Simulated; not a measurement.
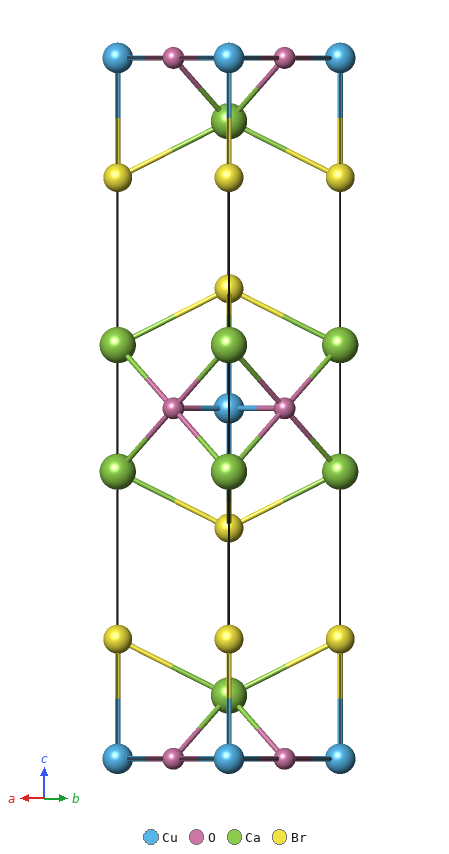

Structure drawing (ball-and-stick), viewed along [110]. The box is the conventional unit cell; atoms on or close to its faces, edges and corners are drawn wherever they repeat.

The cell measures a = 3.83 Å, b = 3.83 Å, c = 17.07 Å, α = 90.00°, β = 90.00°, γ = 90.00°.

A stick is drawn for Br–Ca up to 3.83 Å, Br–Cu up to 3.28 Å, Ca–O up to 3.10 Å, Cu–O up to 2.41 Å (cut-off distances).

The composition is Ca2CuBr2O2.

What kind of lattice is this?

Body-centred tetragonal.

What are the neighbours of Cu?

Each Cu has four O and two Br in a distorted octahedral arrangement (about 1.9 Å to O, 2.9 Å to Br).

Describe the bonded network.

The contacts within bonding distance build Ca2CuBr2O2 layers parallel to (001).

About the cell: it is a structure as deposited in the Crystallography Open Database, scaled to 96.7 % of the listed volume, and it is unrelaxed. It was set up as input for a calculation with the program.
